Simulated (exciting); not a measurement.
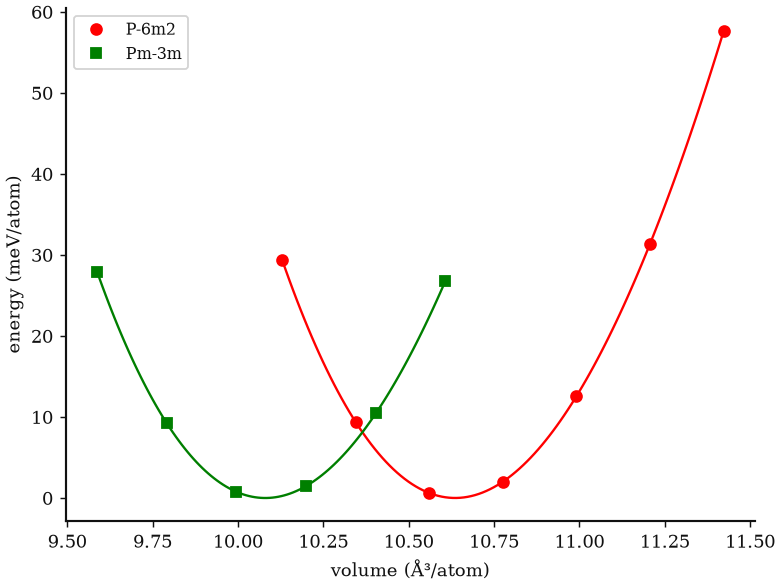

Figure. Energy against volume, with one curve for each structure, for TaN. Each energy curve has its own zero, so the curves don't rank the structures.

Settings that differ: P-6m2: k mesh 10×10×9; Pm-3m: k mesh 10×10×10.

The fitted equilibrium volumes, smallest first, are Pm-3m 10.080, P-6m2 10.636 Å³/atom. The fitted bulk moduli, smallest first, are Pm-3m 340.4, P-6m2 359.0 GPa.

How it was computed, with exciting sodium: all-electron LAPW DFT, no spin polarisation; energies at scaled volumes of the given cell, shape and fractions fixed, counted from the fit's minimum, third-order Birch-Murnaghan fit. Level: PBEsol.

occupations Fermi–Dirac; smearing width 0.05 eV; potentials all electron LAPW+lo, shipped species files.

Note: the atomic fractions, and in a volume scan the shape, are frozen while scaling, which makes layered, chain and framework solids too stiff.

Run times: 13 of the runs behind this (PBEsol equation of state; inputs of 2 atoms) needed 82 s to 6.3 min of wall time each (median 4.4 min), on one thread of Arm Neoverse V2 or Intel Xeon 6975P-C (Granite Rapids). The hosts were shared with other jobs, which can slow a run.
